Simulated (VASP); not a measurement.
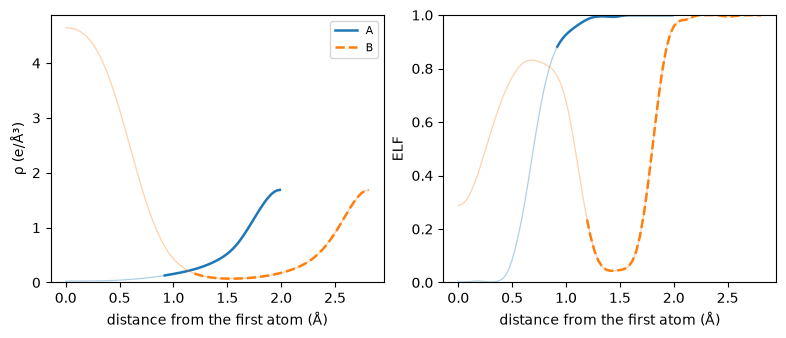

KMgH$_{3}$. Valence pseudo-density and electron localisation function along straight lines between neighbouring atoms. Thin, pale parts lie inside the atomic spheres.

Space group Pm-3m.

Level of theory: VASP, Kohn-Sham DFT of a periodic cell, PBEsol, VASP PAW PBE potentials, recommended.

Core electrons are frozen (PAW), and the valence fields are smoothed inside the atomic spheres.

```cif
data_structure
_symmetry_space_group_name_H-M 'P 1'
_symmetry_Int_Tables_number 1
_cell_length_a 3.9752
_cell_length_b 3.9752
_cell_length_c 3.9752
_cell_angle_alpha 90.000
_cell_angle_beta 90.000
_cell_angle_gamma 90.000
_cell_volume 62.82
loop_
_atom_site_label
_atom_site_type_symbol
_atom_site_fract_x
_atom_site_fract_y
_atom_site_fract_z
_atom_site_occupancy
K1 K 0.00000 0.00000 0.00000 1
Mg1 Mg 0.50000 0.50000 0.50000 1
H1 H 0.00000 0.50000 0.50000 1
H2 H 0.50000 0.00000 0.50000 1
H3 H 0.50000 0.50000 0.00000 1
```

### Which curve belongs to which contact (K–H and Mg–H)? The first atom named is at distance zero.

Curve A: Mg–H (1.99 Å): ρ is about 0.15 e/Å³ halfway; the ELF climbs to about 1 towards the hydrogen: a hydride-like H with a filled shell, bound largely ionically. Curve B: K–H (2.81 Å): the density is about 0.08 e/Å³ at the midpoint; the ELF climbs to about 1 towards the hydrogen; an ionic contact to a hydride ion.

Time and hardware: the PBEsol single point behind this (5 atoms in its input) needed 13 s on one MPI rank of Intel Xeon 6975P-C (Granite Rapids). Launch command: `mpirun -np 1 vasp_std > vasp.out`. The host was shared with other jobs.
